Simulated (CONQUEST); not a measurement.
Molecular dynamics, with input and output: HfS (part 2 of 3)

The same run, continued: HfS (P-6m2, 4 atoms in the cell); Kohn-Sham DFT of a periodic cell, LDA, PseudoDojo NC LDA, no spin polarisation (CONQUEST 1.3); 4×4×3 k-mesh, fermi-dirac of 0.1 eV. The structure derives from a Materials Project entry. It belongs to a series of runs on one base structure; here: volume scaled by 0.88. The settings are looser than a standard set-up, so the numbers are not reference values.

Geometry of the input (Å; fractional positions):
```
3.2440  0.0000  0.0000
0.0000  3.2862  0.0000
0.0000  0.0000  5.6187
Hf 0.0000  0.0000  0.0000
Hf 0.5000  0.0000  0.5000
S  0.0000  0.5000  0.3333
S  0.5000  0.5000  0.8333
```

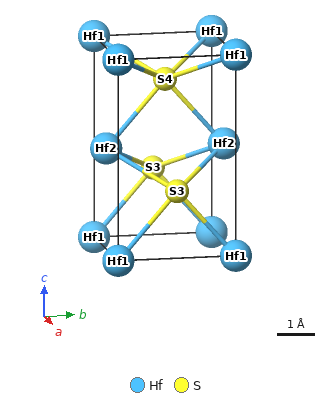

*The starting structure (ball-and-stick view of the cell of the calculation, seen slightly off an axis; atoms are numbered from 1 in the order of the input).*

Output, continued
```
      PulayMixSC: Starting Pulay mixing, A_up =  0.500 A_dn =  0.500
      PulayMixSC: Spin non-polarised calculation.
          Harris-Foulkes Energy            :      -135.211378359079731 Ha
          Free Energy (E-TS)               :      -135.212232450029518 Ha
      PulayMixSC: Pulay iteration     1 residual:              0.35760E-04
          Harris-Foulkes Energy            :      -135.211382199444699 Ha
          Free Energy (E-TS)               :      -135.212236144617094 Ha
      PulayMixSC: Pulay iteration     2 residual:              0.46339E-04
          Harris-Foulkes Energy            :      -135.211369430314164 Ha
          Free Energy (E-TS)               :      -135.212223428896948 Ha
      PulayMixSC: Pulay iteration     3 residual:              0.96922E-05
      PulayMixSC: Reached SCF tolerance of  0.96922E-05 after      3 iterations
      | Number of electrons      =        35.999914
      | GS Energy as E-(1/2)TS   =      -135.211796429605556 Ha
      | Free Energy as E-TS      =      -135.212223428896948 Ha
      |* Harris-Foulkes energy   =      -135.211369430314164 Ha
      |* DFT total energy        =      -135.211367497491835 Ha

      force: Maximum force :        0.02830607(Ha/A ) on atom         3 in z direction
      force: Force Residual:        0.02032253 Ha/A
      force: Total stress:        -18.03853907   -21.28158428   -16.19535423 GPa
      force: Average pressure:     18.50515919 GPa

      get_E_and_F: Change in energy during last step of electronic optimisation:  0.12769E-04
    integrate_pt: second call

    MD step:      6 KE:         0.00472505 Ha IntEnergy:        -135.21136943 Ha TotalEnergy:        -135.20664438 Ha
    Ionic temperature       :    248.67931268 K
    Maximum force:               0.02830607 Ha/A
    Force Residual:              0.02032253 Ha/A
    Energy change:               0.00025427 Ha
    Conserved quantity H'   :   -135.20664438 Ha
    Components of conserved quantity
    Kinetic energy          :      0.00472505 Ha
    Potential energy        :   -135.21136943 Ha

      Simulation cell dimensions:     3.2440 A  x     3.2862 A  x     5.6187 A

      Atomic coordinates (A )
         Atom         X         Y         Z  Species
            1    0.0089    0.0110    0.0017        1
            2    3.0641    0.0014    5.2952        1
            3    6.1157    3.0686    3.6140        2
            4    3.0361    3.0725    8.8401        2
    get_T_and_KE: KE:     0.004725 Ha
    get_T_and_KE: T:    248.679197 K
    get_P_and_stress:  P:    18.734440 GPa
    get_P_and_stress: PV:     0.000000 Ha
    write_md_data: starting

    md_run: iteration     7
    integrate_pt: first call
    update_pos_and_box: starting

    Screened ion int: energy:     -90.290878267795 Ha

      PulayMixSC: Starting Pulay mixing, A_up =  0.500 A_dn =  0.500
      PulayMixSC: Spin non-polarised calculation.
          Harris-Foulkes Energy            :      -135.211099361481132 Ha
          Free Energy (E-TS)               :      -135.211948937368419 Ha
      PulayMixSC: Pulay iteration     1 residual:              0.37884E-04
          Harris-Foulkes Energy            :      -135.211096767790480 Ha
          Free Energy (E-TS)               :      -135.211946292502347 Ha
      PulayMixSC: Pulay iteration     2 residual:              0.33481E-04
          Harris-Foulkes Energy            :      -135.211089798701835 Ha
          Free Energy (E-TS)               :      -135.211939158283684 Ha
      PulayMixSC: Pulay iteration     3 residual:              0.11096E-04
          Harris-Foulkes Energy            :      -135.211089476760890 Ha
          Free Energy (E-TS)               :      -135.211938843348264 Ha
      PulayMixSC: Pulay iteration     4 residual:              0.59746E-05
      PulayMixSC: Reached SCF tolerance of  0.59746E-05 after      4 iterations
      | Number of electrons      =        35.999895
      | GS Energy as E-(1/2)TS   =      -135.211514160054577 Ha
      | Free Energy as E-TS      =      -135.211938843348264 Ha
      |* Harris-Foulkes energy   =      -135.211089476760890 Ha
      |* DFT total energy        =      -135.211088510985405 Ha

      force: Maximum force :        0.02918844(Ha/A ) on atom         3 in z direction
      force: Force Residual:        0.02216441 Ha/A
      force: Total stress:        -18.22178843   -21.43584773   -16.19386046 GPa
      force: Average pressure:     18.61716554 GPa

      get_E_and_F: Change in energy during last step of electronic optimisation:  0.32194E-06
    integrate_pt: second call

    MD step:      7 KE:         0.00443478 Ha IntEnergy:        -135.21108948 Ha TotalEnergy:        -135.20665470 Ha
    Ionic temperature       :    233.40212783 K
    Maximum force:               0.02918844 Ha/A
    Force Residual:              0.02216441 Ha/A
    Energy change:               0.00027995 Ha
    Conserved quantity H'   :   -135.20665470 Ha
    Components of conserved quantity
    Kinetic energy          :      0.00443478 Ha
    Potential energy        :   -135.21108948 Ha

      Simulation cell dimensions:     3.2440 A  x     3.2862 A  x     5.6187 A

      Atomic coordinates (A )
         Atom         X         Y         Z  Species
            1    0.0103    0.0127    0.0021        1
            2    3.0639    0.0016    5.2930        1
            3    6.1134    3.0629    3.6253        2
            4    3.0316    3.0674    8.8389        2
    get_T_and_KE: KE:     0.004435 Ha
    get_T_and_KE: T:    233.401985 K
    get_P_and_stress:  P:    18.832361 GPa
    get_P_and_stress: PV:     0.000000 Ha
    write_md_data: starting

    md_run: iteration     8
    integrate_pt: first call
    update_pos_and_box: starting

    Screened ion int: energy:     -90.289933444340 Ha

      PulayMixSC: Starting Pulay mixing, A_up =  0.500 A_dn =  0.500
      PulayMixSC: Spin non-polarised calculation.
          Harris-Foulkes Energy            :      -135.210789406704095 Ha
          Free Energy (E-TS)               :      -135.211633809082031 Ha
      PulayMixSC: Pulay iteration     1 residual:              0.24909E-04
          Harris-Foulkes Energy            :      -135.210788072893479 Ha
          Free Energy (E-TS)               :      -135.211632484310456 Ha
      PulayMixSC: Pulay iteration     2 residual:              0.16457E-04
          Harris-Foulkes Energy            :      -135.210787343682199 Ha
          Free Energy (E-TS)               :      -135.211631706000901 Ha
      PulayMixSC: Pulay iteration     3 residual:              0.10417E-04
          Harris-Foulkes Energy            :      -135.210786883296947 Ha
          Free Energy (E-TS)               :      -135.211631268282844 Ha
      PulayMixSC: Pulay iteration     4 residual:              0.46939E-05
      PulayMixSC: Reached SCF tolerance of  0.46939E-05 after      4 iterations
      | Number of electrons      =        35.999892
      | GS Energy as E-(1/2)TS   =      -135.211209075789895 Ha
      | Free Energy as E-TS      =      -135.211631268282844 Ha
      |* Harris-Foulkes energy   =      -135.210786883296947 Ha
      |* DFT total energy        =      -135.210786238221061 Ha

      force: Maximum force :        0.03183561(Ha/A ) on atom         3 in z direction
      force: Force Residual:        0.02471719 Ha/A
      force: Total stress:        -18.45123918   -21.64696555   -16.21134515 GPa
      force: Average pressure:     18.76984996 GPa

      get_E_and_F: Change in energy during last step of electronic optimisation:  0.46039E-06
    integrate_pt: second call

    MD step:      8 KE:         0.00412939 Ha IntEnergy:        -135.21078688 Ha TotalEnergy:        -135.20665750 Ha
    Ionic temperature       :    217.32945496 K
    Maximum force:               0.03183561 Ha/A
    Force Residual:              0.02471719 Ha/A
    Energy change:               0.00030259 Ha
    Conserved quantity H'   :   -135.20665750 Ha
    Components of conserved quantity
    Kinetic energy          :      0.00412939 Ha
    Potential energy        :   -135.21078688 Ha

      Simulation cell dimensions:     3.2440 A  x     3.2862 A  x     5.6187 A

      Atomic coordinates (A )
         Atom         X         Y         Z  Species
            1    0.0117    0.0145    0.0025        1
            2    3.0637    0.0017    5.2909        1
            3    6.1112    3.0573    3.6361        2
            4    3.0273    3.0626    8.8378        2
    get_T_and_KE: KE:     0.004129 Ha
    get_T_and_KE: T:    217.329192 K
    get_P_and_stress:  P:    18.970226 GPa
    get_P_and_stress: PV:     0.000000 Ha
    write_md_data: starting

    md_run: iteration     9
    integrate_pt: first call
    update_pos_and_box: starting

    Screened ion int: energy:     -90.288923203088 Ha

      PulayMixSC: Starting Pulay mixing, A_up =  0.500 A_dn =  0.500
      PulayMixSC: Spin non-polarised calculation.
          Harris-Foulkes Energy            :      -135.210467493089197 Ha
          Free Energy (E-TS)               :      -135.211306487664984 Ha
      PulayMixSC: Pulay iteration     1 residual:              0.22945E-04
          Harris-Foulkes Energy            :      -135.210465784669168 Ha
          Free Energy (E-TS)               :      -135.211304797540947 Ha
      PulayMixSC: Pulay iteration     2 residual:              0.13425E-04
          Harris-Foulkes Energy            :      -135.210464726884993 Ha
          Free Energy (E-TS)               :      -135.211303686323276 Ha
      PulayMixSC: Pulay iteration     3 residual:              0.73636E-05
      PulayMixSC: Reached SCF tolerance of  0.73636E-05 after      3 iterations
      | Number of electrons      =        35.999916
      | GS Energy as E-(1/2)TS   =      -135.210884206604135 Ha
      | Free Energy as E-TS      =      -135.211303686323276 Ha
      |* Harris-Foulkes energy   =      -135.210464726884993 Ha
      |* DFT total energy        =      -135.210463516102408 Ha

      force: Maximum force :        0.03646286(Ha/A ) on atom         3 in z direction
      force: Force Residual:        0.02782466 Ha/A
      force: Total stress:        -18.65134395   -21.77695264   -16.15906929 GPa
      force: Average pressure:     18.86245529 GPa

      get_E_and_F: Change in energy during last step of electronic optimisation:  0.10578E-05
    integrate_pt: second call

    MD step:      9 KE:         0.00380117 Ha IntEnergy:        -135.21046473 Ha TotalEnergy:        -135.20666355 Ha
    Ionic temperature       :    200.05549518 K
    Maximum force:               0.03646286 Ha/A
    Force Residual:              0.02782466 Ha/A
    Energy change:               0.00032216 Ha
    Conserved quantity H'   :   -135.20666355 Ha
    Components of conserved quantity
    Kinetic energy          :      0.00380117 Ha
    Potential energy        :   -135.21046473 Ha

      Simulation cell dimensions:     3.2440 A  x     3.2862 A  x     5.6187 A

      Atomic coordinates (A )
         Atom         X         Y         Z  Species
            1    0.0130    0.0162    0.0029        1
            2    3.0634    0.0018    5.2888        1
            3    6.1091    3.0519    3.6465        2
            4    3.0231    3.0580    8.8367        2
    get_T_and_KE: KE:     0.003801 Ha
    get_T_and_KE: T:    200.055192 K
    get_P_and_stress:  P:    19.046905 GPa
    get_P_and_stress: PV:     0.000000 Ha
    write_md_data: starting

    md_run: iteration    10
    integrate_pt: first call
    update_pos_and_box: starting

    Screened ion int: energy:     -90.287867466906 Ha

      PulayMixSC: Starting Pulay mixing, A_up =  0.500 A_dn =  0.500
      PulayMixSC: Spin non-polarised calculation.
          Harris-Foulkes Energy            :      -135.210137246581098 Ha
          Free Energy (E-TS)               :      -135.210970650624887 Ha
      PulayMixSC: Pulay iteration     1 residual:              0.38121E-04
          Harris-Foulkes Energy            :      -135.210151370981890 Ha
          Free Energy (E-TS)               :      -135.210984913568069 Ha
      PulayMixSC: Pulay iteration     2 residual:              0.63847E-04
          Harris-Foulkes Energy            :      -135.210126948456747 Ha
          Free Energy (E-TS)               :      -135.210960251100801 Ha
      PulayMixSC: Pulay iteration     3 residual:              0.60533E-05
      PulayMixSC: Reached SCF tolerance of  0.60533E-05 after      3 iterations
      | Number of electrons      =        35.999930
      | GS Energy as E-(1/2)TS   =      -135.210543599778759 Ha
      | Free Energy as E-TS      =      -135.210960251100801 Ha
      |* Harris-Foulkes energy   =      -135.210126948456747 Ha
      |* DFT total energy        =      -135.210126728122873 Ha

      force: Maximum force :        0.04129316(Ha/A ) on atom         3 in z direction
      force: Force Residual:        0.03102433 Ha/A
      force: Total stress:        -18.87564276   -21.89027313   -16.06806812 GPa
      force: Average pressure:     18.94466134 GPa

      get_E_and_F: Change in energy during last step of electronic optimisation:  0.24423E-04
    integrate_pt: second call

    MD step:     10 KE:         0.00344951 Ha IntEnergy:        -135.21012695 Ha TotalEnergy:        -135.20667744 Ha
    Ionic temperature       :    181.54757544 K
    Maximum force:               0.04129316 Ha/A
    Force Residual:              0.03102433 Ha/A
    Energy change:               0.00033778 Ha
    Conserved quantity H'   :   -135.20667744 Ha
    Components of conserved quantity
    Kinetic energy          :      0.00344951 Ha
    Potential energy        :   -135.21012695 Ha

      Simulation cell dimensions:     3.2440 A  x     3.2862 A  x     5.6187 A

      Atomic coordinates (A )
         Atom         X         Y         Z  Species
            1    0.0143    0.0178    0.0034        1
            2    3.0632    0.0019    5.2867        1
            3    6.1071    3.0467    3.6562        2
            4    3.0192    3.0536    8.8357        2
    get_T_and_KE: KE:     0.003450 Ha
    get_T_and_KE: T:    181.547356 K
    get_P_and_stress:  P:    19.112047 GPa
    get_P_and_stress: PV:     0.000000 Ha
    write_md_data: starting

    md_run: iteration    11
    integrate_pt: first call
    update_pos_and_box: starting

    Screened ion int: energy:     -90.286788054079 Ha

      PulayMixSC: Starting Pulay mixing, A_up =  0.500 A_dn =  0.500
      PulayMixSC: Spin non-polarised calculation.
          Harris-Foulkes Energy            :      -135.209784738564366 Ha
          Free Energy (E-TS)               :      -135.210612274407680 Ha
      PulayMixSC: Pulay iteration     1 residual:              0.28929E-04
          Harris-Foulkes Energy            :      -135.209784800487029 Ha
          Free Energy (E-TS)               :      -135.210612483364116 Ha
      PulayMixSC: Pulay iteration     2 residual:              0.34122E-04
          Harris-Foulkes Energy            :      -135.209777731441818 Ha
          Free Energy (E-TS)               :      -135.210605244382975 Ha
      PulayMixSC: Pulay iteration     3 residual:              0.82519E-05
      PulayMixSC: Reached SCF tolerance of  0.82519E-05 after      3 iterations
      | Number of electrons      =        35.999930
      | GS Energy as E-(1/2)TS   =      -135.210191487912397 Ha
      | Free Energy as E-TS      =      -135.210605244382975 Ha
      |* Harris-Foulkes energy   =      -135.209777731441818 Ha
      |* DFT total energy        =      -135.209776155703025 Ha

      force: Maximum force :        0.04362096(Ha/A ) on atom         3 in z direction
      force: Force Residual:        0.03332814 Ha/A
      force: Total stress:        -19.08149730   -21.91274165   -15.99999487 GPa
      force: Average pressure:     18.99807794 GPa

      get_E_and_F: Change in energy during last step of electronic optimisation:  0.70690E-05
    integrate_pt: second call

    MD step:     11 KE:         0.00308758 Ha IntEnergy:        -135.20977773 Ha TotalEnergy:        -135.20669016 Ha
    Ionic temperature       :    162.49895108 K
    Maximum force:               0.04362096 Ha/A
    Force Residual:              0.03332814 Ha/A
    Energy change:               0.00034922 Ha
    Conserved quantity H'   :   -135.20669016 Ha
    Components of conserved quantity
    Kinetic energy          :      0.00308758 Ha
    Potential energy        :   -135.20977773 Ha

      Simulation cell dimensions:     3.2440 A  x     3.2862 A  x     5.6187 A

      Atomic coordinates (A )
         Atom         X         Y         Z  Species
            1    0.0156    0.0194    0.0039        1
            2    3.0629    0.0019    5.2847        1
            3    6.1052    3.0417    3.6654        2
            4    3.0155    3.0494    8.8348        2
    get_T_and_KE: KE:     0.003088 Ha
    get_T_and_KE: T:    162.498724 K
    get_P_and_stress:  P:    19.147901 GPa
    get_P_and_stress: PV:     0.000000 Ha
    write_md_data: starting

    md_run: iteration    12
    integrate_pt: first call
    update_pos_and_box: starting

    Screened ion int: energy:     -90.285705213484 Ha

      PulayMixSC: Starting Pulay mixing, A_up =  0.500 A_dn =  0.500
      PulayMixSC: Spin non-polarised calculation.
          Harris-Foulkes Energy            :      -135.209432669025745 Ha
          Free Energy (E-TS)               :      -135.210254325278726 Ha
      PulayMixSC: Pulay iteration     1 residual:              0.32730E-04
          Harris-Foulkes Energy            :      -135.209433125939142 Ha
          Free Energy (E-TS)               :      -135.210254997041318 Ha
      PulayMixSC: Pulay iteration     2 residual:              0.33812E-04
          Harris-Foulkes Energy            :      -135.209425920426554 Ha
          Free Energy (E-TS)               :      -135.210247621684175 Ha
      PulayMixSC: Pulay iteration     3 residual:              0.10342E-04
          Harris-Foulkes Energy            :      -135.209425443448026 Ha
          Free Energy (E-TS)               :      -135.210247113112274 Ha
      PulayMixSC: Pulay iteration     4 residual:              0.36611E-05
      PulayMixSC: Reached SCF tolerance of  0.36611E-05 after      4 iterations
      | Number of electrons      =        35.999915
      | GS Energy as E-(1/2)TS   =      -135.209836278280164 Ha
      | Free Energy as E-TS      =      -135.210247113112274 Ha
      |* Harris-Foulkes energy   =      -135.209425443448026 Ha
      |* DFT total energy        =      -135.209425184810243 Ha

      force: Maximum force :        0.04500749(Ha/A ) on atom         3 in z direction
      force: Force Residual:        0.03530076 Ha/A
      force: Total stress:        -19.16576486   -21.84563108   -15.89801159 GPa
      force: Average pressure:     18.96980251 GPa

      get_E_and_F: Change in energy during last step of electronic optimisation:  0.47698E-06
    integrate_pt: second call

    MD step:     12 KE:         0.00272814 Ha IntEnergy:        -135.20942544 Ha TotalEnergy:        -135.20669730 Ha
    Ionic temperature       :    143.58197117 K
    Maximum force:               0.04500749 Ha/A
    Force Residual:              0.03530076 Ha/A
    Energy change:               0.00035229 Ha
    Conserved quantity H'   :   -135.20669730 Ha
    Components of conserved quantity
    Kinetic energy          :      0.00272814 Ha
    Potential energy        :   -135.20942544 Ha

      Simulation cell dimensions:     3.2440 A  x     3.2862 A  x     5.6187 A

      Atomic coordinates (A )
         Atom         X         Y         Z  Species
            1    0.0168    0.0209    0.0045        1
            2    3.0627    0.0019    5.2828        1
            3    6.1034    3.0369    3.6739        2
            4    3.0121    3.0456    8.8340        2
    get_T_and_KE: KE:     0.002728 Ha
    get_T_and_KE: T:    143.581655 K
    get_P_and_stress:  P:    19.102184 GPa
    get_P_and_stress: PV:     0.000000 Ha
    write_md_data: starting

    md_run: iteration    13
    integrate_pt: first call
    update_pos_and_box: starting
```

Cost: the LDA dynamics run behind this took 2.2 min on one thread of AMD EPYC 9R45 (Zen 5). Command: `Conquest`. The host was shared with other jobs, which can slow a run.
